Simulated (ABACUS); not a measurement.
# A series of single points on GaN

System: GaN (P6₃mc, 4 atoms in the cell).
Method: Kohn-Sham DFT of a periodic cell, PBEsol, PseudoDojo NC SR 0.4.1 PBEsol standard, no spin polarisation (ABACUS 3.10.1).

The 7 runs differ only in the geometry, by an even scaling of the cell at fixed fractional positions. The structure derives from an entry of the Crystallography Open Database.

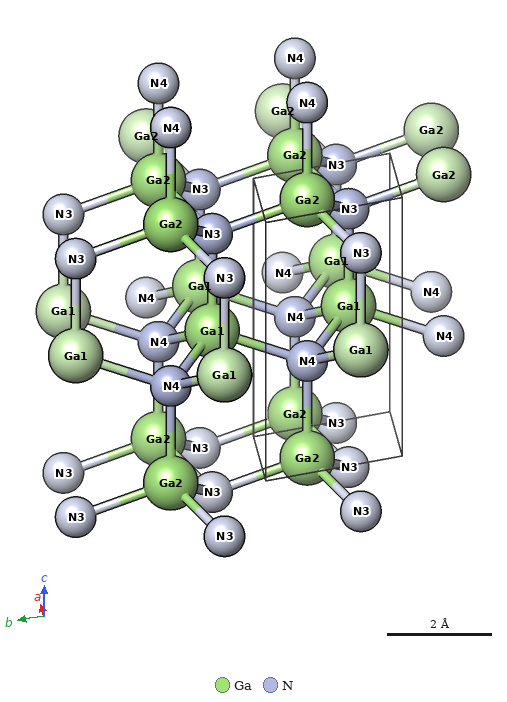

Figure 1. The structure of run 4 (ball-and-stick view of the cell of the calculation, repeated 2 × 2 × 1, seen at an oblique angle; neighbours outside the cell are drawn fainter; atoms are numbered from 1 in the order of the input). An atom can appear more than once, as a periodic image.

### Input file of run 4
```
INPUT_PARAMETERS
suffix              GaN
calculation         scf
basis_type          pw
pseudo_dir          ./
symmetry            1
dft_functional      pbesol
ecutwfc             84
pseudo_rcut         7
nspin               1
nbands              22
ks_solver           dav
smearing_method     fd
smearing_sigma      0.00367493
scf_thr             1e-08
scf_nmax            100
mixing_type         broyden
mixing_beta         0.7
cal_force           1
cal_stress          1
kpar                4
```

### File STRU of run 4
```
ATOMIC_SPECIES
Ga 69.7230 Ga.upf
N 14.0070 N.upf

LATTICE_CONSTANT
1.8897261246

LATTICE_VECTORS
3.1800000000 0.0000000000 0.0000000000
-1.5900000000 2.7539607840 0.0000000000
0.0000000000 0.0000000000 5.1660000000

ATOMIC_POSITIONS
Direct

Ga
0.0
2
0.6666666667 0.3333333333 0.5000000000 1 1 1
0.3333333333 0.6666666667 0.0000000000 1 1 1

N
0.0
2
0.6666666667 0.3333333333 0.8750000000 1 1 1
0.3333333333 0.6666666667 0.3750000000 1 1 1
```

### File KPT of run 4
```
K_POINTS
0
Gamma
10 10 5 0 0 0
```

Command:
```bash
OMP_NUM_THREADS=1 mpirun -np 4 abacus > log
```

Run 3 differs from it as follows:
```diff
-3.1800000000 0.0000000000 0.0000000000
--1.5900000000 2.7539607840 0.0000000000
-0.0000000000 0.0000000000 5.1660000000
+3.1586570750 0.0000000000 0.0000000000
+-1.5793285375 2.7354772688 0.0000000000
+0.0000000000 0.0000000000 5.1313278144
```

### Results, with one run withheld

| run | volume per atom (Å³) | free energy per atom, from the lowest run given (meV) | pressure (GPa) | gap on the mesh (eV) |
| --- | --- | --- | --- | --- |
| 1 | 10.632 | 32.71 | 14.92 | 2.37 |
| 2 | 10.858 | 15.26 | 9.86 | 2.22 |
| 3 | 11.084 | ? | ? | ? |
| 4 | 11.310 | 0.00 | 1.23 | 1.95 |
| 5 | 11.537 | 0.89 | −2.45 | 1.81 |
| 6 | 11.763 | 6.69 | −5.75 | 1.68 |
| 7 | 11.989 | 16.92 | −8.71 | 1.56 |

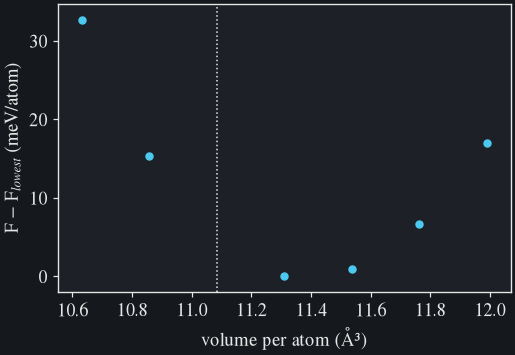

Figure 2. Free energy per atom of the runs given; the dotted line marks run 3.

Estimate the energy of run 3 from the others.

A cubic polynomial in V^(−2/3) (the Birch–Murnaghan form), fitted to the 6 runs given, misses them by at most 0.01 meV per atom. With x = V^(−2/3) − 0.19822 Å⁻², it reads F = −0.14361 + 474.17 x + 3.8607e+05 x² + 3.6112e+05 x³ (meV per atom). At run 3 it gives 4.59 meV per atom, and the run itself gives 4.58. The slope of the fit gives a pressure −dF/dV of 5.33 GPa there, and the run prints 5.31 GPa. The fit has its minimum at 11.384 Å³ per atom, where V d²F/dV² gives 188 GPa. Cell shape and fractional positions are held, so this is the stiffness under even scaling; the relaxed bulk modulus wasn't computed. The gap on the mesh goes, without turning, from 2.37 eV in run 1 to 1.56 eV in run 7; run 3 has 2.09 eV. These are gaps of this functional on this mesh, which can miss the band edges; they aren't the measured gap.

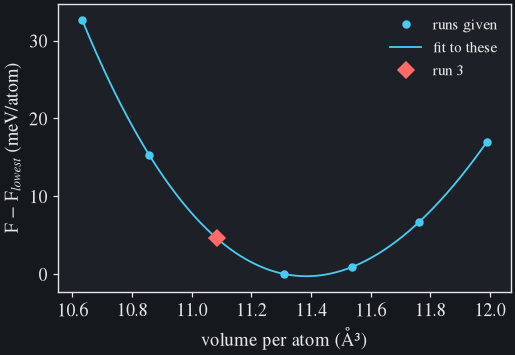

Figure 3. The fit and the withheld run.

### Some lines of the output (run 3)
```
[...]
                             Volume (A^3) = 44.3368
 E_Fermi        0.7749357750         10.5435421239
 E_Fermi        0.9778590890         13.3044554514
 E_Fermi        0.8805427011         11.9803980667
 E_Fermi        0.8843201339         12.0317926766
 E_Fermi        0.8842509257         12.0308510516
 E_Fermi        0.8844142195         12.0330727772
 E_Fermi        0.8843870307         12.0327028544
 E_KS(sigma->0) -346.9212178812      -4720.1053202844
 E_Fermi        0.8843798588         12.0326052759
 final etot is -4720.1053203 eV
 EFERMI = 12.032605276 eV
 TOTAL-PRESSURE: 53.119419 KBAR
 !FINAL_ETOT_IS -4720.1053202844013867 eV
```

Wall time of the runs with 4 atoms in the input: PBEsol equation of state (6 runs), 6.7 to 7.7 s each on 4 MPI ranks of AMD EPYC 9R45 (Zen 5); PBEsol single point, 13 s on 4 MPI ranks of Intel Xeon Platinum 8488C (Sapphire Rapids). Each time covers all that its run computed. The hosts were shared with other jobs.
